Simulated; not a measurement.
System: BN, space group F-43m (No. 216).

Structure:
```yaml
crystal:
  lattice:
    - [1.80481, -1.80481, 0.00000]
    - [1.80481, 0.00000, -1.80481]
    - [7.21926, 7.21926, 7.21926]
  atoms:
    - { symbol: B, position: [0.00000, 0.00000, 0.39580] }
    - { symbol: B, position: [0.33333, 0.33333, 0.22913] }
    - { symbol: B, position: [0.66667, 0.66667, 0.56247] }
    - { symbol: B, position: [0.00000, 0.00000, 0.89580] }
    - { symbol: B, position: [0.33333, 0.33333, 0.72913] }
    - { symbol: B, position: [0.66667, 0.66667, 0.06247] }
    - { symbol: N, position: [0.66667, 0.66667, 0.43747] }
    - { symbol: N, position: [0.00000, 0.00000, 0.27080] }
    - { symbol: N, position: [0.33333, 0.33333, 0.60413] }
    - { symbol: N, position: [0.66667, 0.66667, 0.93747] }
    - { symbol: N, position: [0.00000, 0.00000, 0.77080] }
    - { symbol: N, position: [0.33333, 0.33333, 0.10413] }
```

How it was computed, with an electronic-structure code: rigid slide of a crystal across a plane by tilting cell vector c, one fault a cell, unrelaxed, by plane-wave density functional theory with PAW datasets, free energies less that of the undisturbed cell; scalar-relativistic. Level: r2SCAN, no spin polarisation.

```json
{"setting": "wave cutoff", "value": "500 eV"}
{"setting": "k mesh", "value": "10×10×2"}
{"setting": "occupations", "value": "Gaussian"}
{"setting": "smearing width", "value": "0.05 eV"}
{"setting": "k shift", "value": "(0, 0, 0) (mesh steps)"}
{"setting": "start", "value": "relaxed"}
{"setting": "height of the cut", "value": "0 (fraction of cell vector c)"}
{"setting": "slip vector", "value": "(1, 0) (multiples of cell vectors a and b)"}
```

The points at slip 0.6, 0.7, 0.8 and 0.9 follow from computed ones by symmetry.

Describe the result: the fault energy against slip. The slip takes the values 0.0, 0.1, 0.2, 0.3, 0.4, 0.5, 0.6, 0.7, 0.8, 0.9.

The highest fault energy among the points, a lower bound to the barrier to rigid slip along this vector, is 8420 mJ/m² at slip 0.5; no local minimum, hence no metastable fault, shows among the points. The spacing at cut is 1.56 Å.

| slip (fraction of the slip vector) | fault energy (mJ/m²) |
| --- | --- |
| 0.0 | 0.0 |
| 0.1 | 605.6 |
| 0.2 | 2348.9 |
| 0.3 | 4885.0 |
| 0.4 | 7353.6 |
| 0.5 | 8415.6 |
| 0.6 | 7353.6 |
| 0.7 | 4885.0 |
| 0.8 | 2348.9 |
| 0.9 | 605.6 |

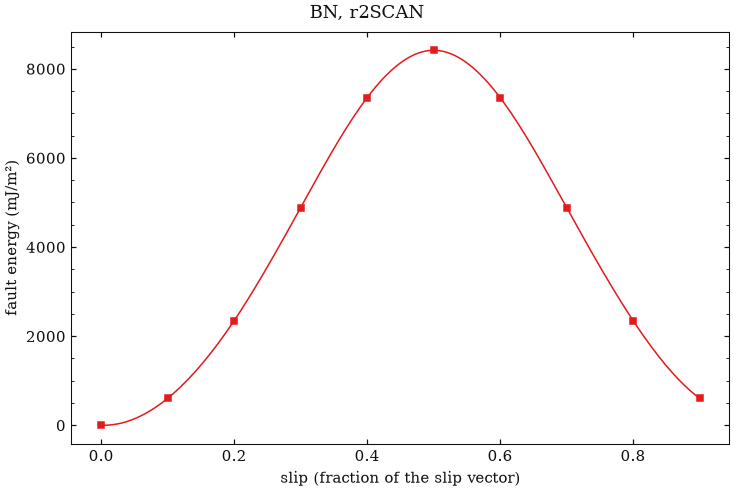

Run times: 6 of the runs behind this (r2SCAN single point; inputs of 12 atoms) took 6.9 to 30 s of wall time each (median 29 s), on 2 threads of Arm Neoverse V2. Launch command: `dft run input.yaml --threads 2 --pin off --max-ram 5120MiB --backend cpu --events-out ev --progress --plain --runs-dir out`. The hosts were shared, so the times are rough. The program was a development build.
